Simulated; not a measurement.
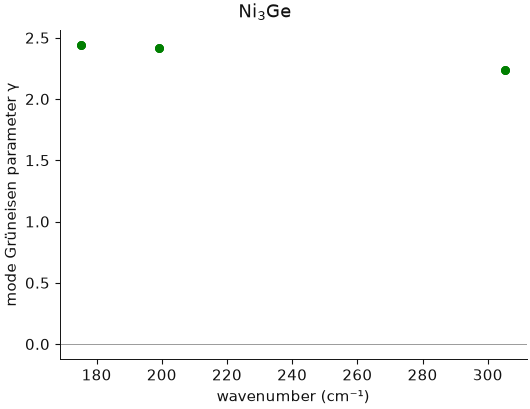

The figure shows the mode Grüneisen parameters against frequency for Ni₃Ge, space group Pm-3m (No. 221).

Structure:
```xyz
4
Lattice="3.4905 0.0000 0.0000 0.0000 3.4905 0.0000 0.0000 0.0000 3.4905" Properties=species:S:1:pos:R:3 pbc="T T T"
Ni    1.7453    0.0000    1.7453
Ni    0.0000    1.7453    1.7453
Ni    1.7453    1.7453    0.0000
Ge    0.0000    0.0000    0.0000
```

Calculation: mode Grüneisen parameters, minus d ln(frequency) over d ln(volume), from cells at 0.98 and 1.02 times the rest volume with shape and atoms relaxed, modes matched by rank; plane waves with PAW datasets, Γ-centred k mesh. Level: LDA, no spin polarisation.

| setting | value |
| --- | --- |
| wave cutoff | 420 eV |
| k mesh | 12×12×12 |
| occupations | Fermi–Dirac |
| smearing width | 0.15 eV |
| phonon method | linear response |
| q mesh | 1×1×1 |

### What range do the mode Grüneisen parameters cover, and does any mode soften under pressure?

They run from 2.24 to 2.44; none is negative, so every mode shown stiffens under compression.

Note: metal sensitive to the k mesh; no spin polarisation, a magnetic state may lie lower.

Wall times: LDA single point (2 runs, 4 atoms), 3.4 to 3.8 s each; LDA cell relaxation (4 atoms), 16 s; LDA phonon run (3 runs), 2.2 min each. They ran on 2 threads of Arm Neoverse V2. The times give a sense of scale, and aren't a controlled comparison. The hosts were shared, so the times are rough. The program was a development build.
